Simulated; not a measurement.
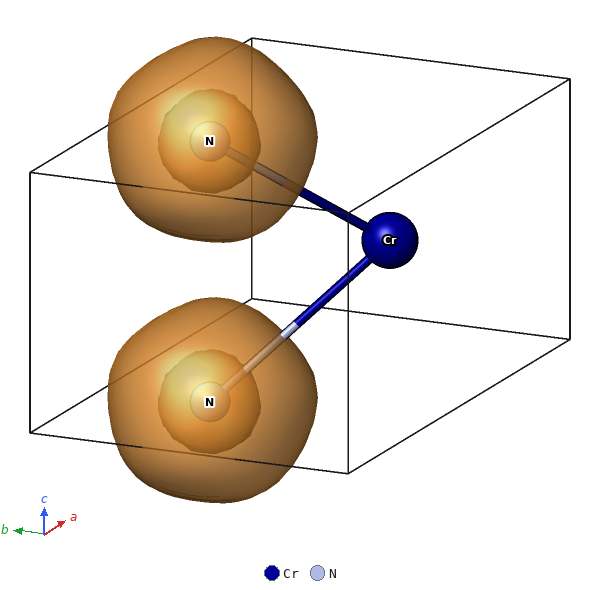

CrN. Isosurface of the electron localisation function at 0.65 (orange), seen at an oblique angle. Core shells and regions of very low density are left out. Sticks mark near contacts.

Space group P-6m2; a structure from a database of computed crystals, not necessarily the ambient phase; computed pressure about −29 GPa in this cell; the program warned that a starting moment wasn't kept; spin-polarised, but the moments vanished.

Method: Kohn-Sham DFT of a periodic cell, LDA, built-in PAW.

```
Cr N
1.0
     2.70694    0.00000    0.00000
    -1.35347    2.34428    0.00000
     0.00000    0.00000    2.61288
Cr N
1 1
Direct
  0.66667 0.33333 0.50000
  0.33333 0.66667 0.00000
```

**Identify the bonds, lone pairs and shells in this picture.**

At this value the surface marks out one region wrapped around N (its valence shell), counted in one cell of 2 atoms. Any copies at cell faces, edges or corners count once.

Values along the shortest contacts:
Cr–N (2.04 Å): the ELF peaks at about 0.80 in the valence shell of N, 0.6 Å from its nucleus, and is about 0.25 at the midpoint (no shared electron pair shows on this line).

Run time: the LDA single point behind this (2 atoms in its input) took 5.2 s (wall time) on 2 threads of Arm Neoverse V1, with a peak memory of 0.33 GiB. Command: `dft run input.yaml --threads 2 --pin off --max-ram 5632MiB --backend cpu --events-out ev --progress --plain --runs-dir out`. The host was shared with other jobs. The program was a development build.
